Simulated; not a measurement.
# Calculations on C

**1. Scan**

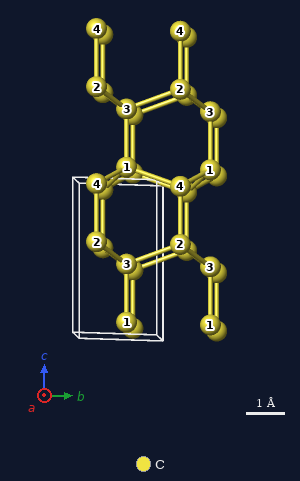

A scan of solid C (P6_3/mmc): C1 (one in each cell of 4 atoms) is moved over the plane of the Cartesian directions y and z, all else fixed. The picture shows the reference cell. A ball-and-stick model of the cell of the calculation, repeated 2 × 2 × 2 with one cell outlined, seen nearly along the normal of the scanned plane.

Theory: DFT PBE, scalar-relativistic, plane waves, PAW. (plane-wave cutoff 420 eV; k-point mesh 12 × 12 × 6; occupations gaussian; smearing width 0.05 eV; no spin polarisation). Energies (free energies at the smearing named) are counted from the relaxed crystal.

The input:
```yaml
crystal:
  lattice:
    - [2.5115635512, 0.0, 0.0]
    - [-1.2557817756, 2.1750778385, 0.0]
    - [0.0, 0.0, 4.1803567986]
  atoms:
    - { symbol: C, position: [0.3333333333, 0.6666666667, 0.0627318025] }
    - { symbol: C, position: [0.6666666667, 0.3333333333, 0.5627318025] }
    - { symbol: C, position: [0.3333333333, 0.6666666667, 0.4372681975] }
    - { symbol: C, position: [0.6666666667, 0.3333333333, 0.9372681975] }
basis:
  ecutwfc: 420
kpoints:
  mp_grid: { grid: [12, 12, 6] }
hamiltonian:
  xc: pbe
scf:
  occupations: { method: gaussian, width: 0.05 }
output:
  forces: true
  stress: true
  eigenvalues: true
```

Launched with:
```bash
dft run input.yaml --threads 2 --pin off --max-ram 5120MiB --backend cpu --events-out ev --progress --plain --runs-dir out
```

Predict the energy profile on a grid with rows −0.450, −0.225, 0.000, 0.225, 0.450 and columns −0.450, −0.225, 0.000, 0.225, 0.450 (displacement along y (Å); displacement along z (Å)).

Rows: displacement along y (Å); columns: displacement along z (Å); values in eV/cell.

```tsv
	−0.450	−0.225	0.000	0.225	0.450
−0.450	6.25	3.82	2.15	2.49	6.05
−0.225	4.36	2.00	0.76	1.79	6.80
0.000	3.25	0.99	0.00	1.42	7.17
0.225	4.97	2.52	1.10	1.99	6.88
0.450	12.07	8.51	5.06	3.95	6.55
```

In pairs of (displacement along y (Å); displacement along z (Å)): the lowest computed point lies at (0.000, 0.000) (0.00 eV/cell), the highest at (0.450, −0.450) (12.07 eV/cell). The band gap on the mesh, 3.35 eV in the reference, closes at 17 of the 25 computed points.

**2. Scan**

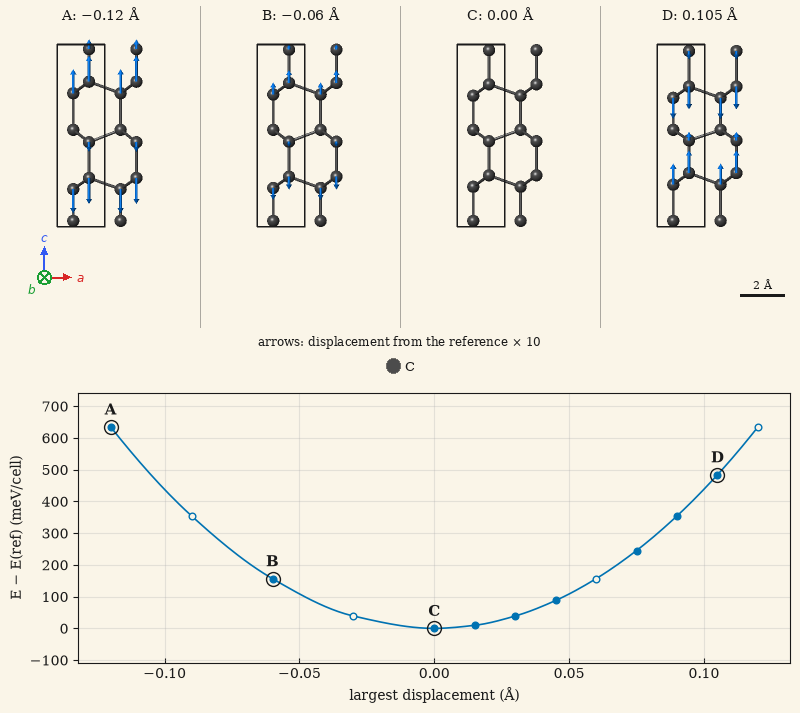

Energy scan for crystalline C (P6_3/mmc), in which a normal mode of wave vector (0, 0, 1/2) of the primitive cell, folded into a doubled cell, (one arbitrary combination within a set of 2 degenerate modes) is frozen in with the cell fixed, the amplitude being the largest displacement of an atom. The lettered frames are marked on the plot. Hollow markers are points alike by symmetry, not computed again. The picture is a ball-and-stick view of the cell of the calculation, repeated 2 × 2 × 1 with one cell outlined, seen along the b axis. Blue arrows: displacements from the reference.

Method: DFT PBE, scalar-relativistic, plane waves, PAW. Set-up: plane-wave cutoff 420 eV; k-point mesh 12 × 12 × 4; occupations gaussian; smearing width 0.05 eV; no spin polarisation. Energies (free energies at the smearing named) are counted from the relaxed crystal.

### Read off the main features of the energy profile.

The harmonic wavenumber of the mode is 700 cm⁻¹, a stable vibration. Of the computed points the lowest is at the amplitude 0.00 Å, 0 meV/cell. At the ends of the scan the energy is 635 meV/cell (−0.12 Å) and 635 meV/cell (0.12 Å). The well is symmetric. At the highest point the shortest interatomic distance is 1.46 Å, against 1.54 Å in the reference.

**3. Energy map**

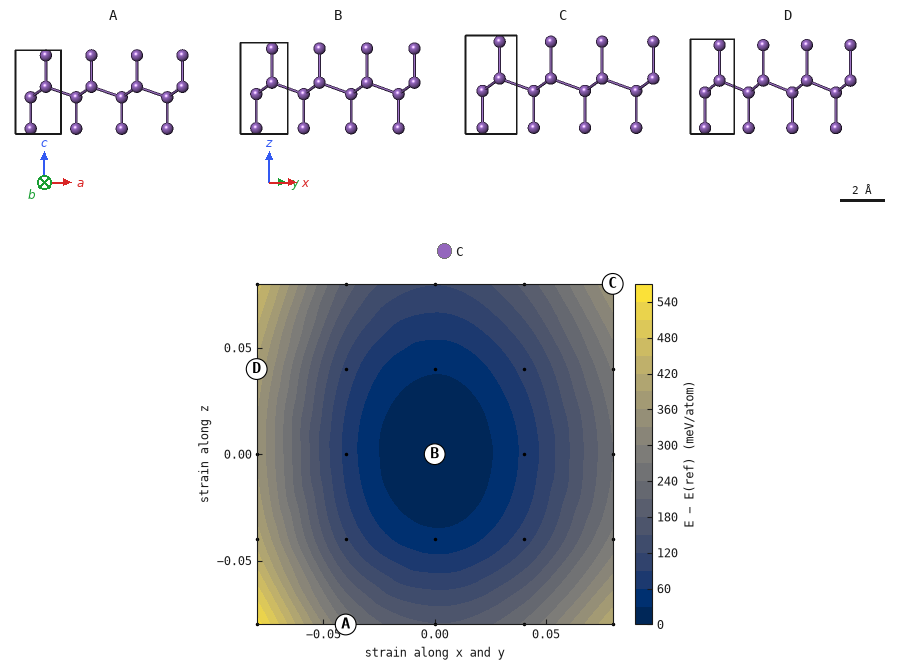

Crystalline C (P6_3/mmc): the cell is strained equally along x and y and separately along z, with the atoms kept at their fractional coordinates. x, y and z are the Cartesian axes of the input. The map is interpolated between the computed points (dots). The lettered frames are marked on it. The picture is a ball-and-stick view of the cell of the calculation, repeated 4 × 2 × 1 with one cell outlined, seen along the b axis.

Computed with DFT PBE, scalar-relativistic, plane waves, PAW. Set-up: plane-wave cutoff 420 eV; k-point mesh 12 × 12 × 6; occupations gaussian; smearing width 0.05 eV; no spin polarisation. Energies (free energies at the smearing named) are counted from the relaxed crystal.

**Describe the energy landscape.**

In pairs of (strain along x and y; strain along z): the lowest computed point lies at (0.000, 0.000) (0 meV/atom), the highest at (−0.080, −0.080) (555 meV/atom).  Over the ranges scanned the energy rises more along the first axis, the in-plane strain. The pressure runs from −64.5 GPa at (0.080, 0.080) to 170.8 GPa at (−0.080, −0.080). The frames lie at A (−0.040, −0.080): 267 meV/atom, B (0.000, 0.000): 0 meV/atom, C (0.080, 0.080): 360 meV/atom, D (−0.080, 0.040): 383 meV/atom.

The computed points:

Rows: strain along x and y; columns: strain along z; values in meV/atom.

```
        −0.080  −0.040  0.000  0.040  0.080
−0.080     555     407    358    383    464
−0.040     267     124     81    111    197
 0.000     181      41      0     33    121
 0.040     245     106     66    100    188
 0.080     418     279    239    273    360
```

**4. One mode**

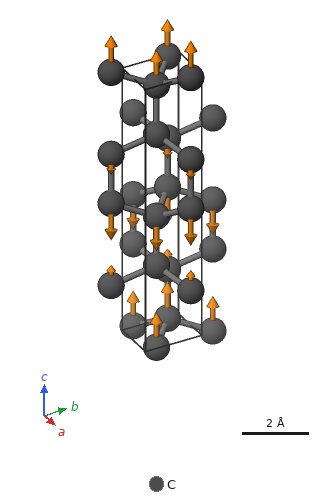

One vibrational mode of solid C at the zone centre of a doubled cell. The orange arrows are the displacements of the atoms (eigenvector over the root of the mass), of arbitrary overall length and sign. The picture is a ball-and-stick view of the cell of the calculation, seen slightly off an axis.

Method: DFT PBE, scalar-relativistic, plane waves, PAW. (plane-wave cutoff 420 eV; k-point mesh 12 × 12 × 4; occupations gaussian; smearing width 0.05 eV; no spin polarisation)

Frequencies are those without the non-analytic (LO–TO) term.

Question: What mode is this, and where does it lie in the spectrum?

Answer: This is a doubly degenerate mode (one member of the set is drawn) at 86.8 meV, level 3 of 10, counted from below (the three translations aside). All motion is along c of the drawn cell; atoms of one kind move against one another, with no net shift of their sublattice; of the bonds it mainly stretches C–C, some lengthening while others shorten. It changes sign from one half of the doubled cell to the other: it belongs to the zone boundary, q = (0, 0, 1/2) in the reciprocal vectors of the undoubled cell.

Wall-clock times, where recorded: PBE single point (58 runs, 4 to 8 atoms), 0.82 to 6.8 s each; PBE phonon run, 17 s. They ran on 2 threads of Intel Xeon Platinum 8259CL (Skylake/Cascade Lake). The times give a sense of scale, and aren't a controlled comparison. The hosts were shared, and the program was a development build.
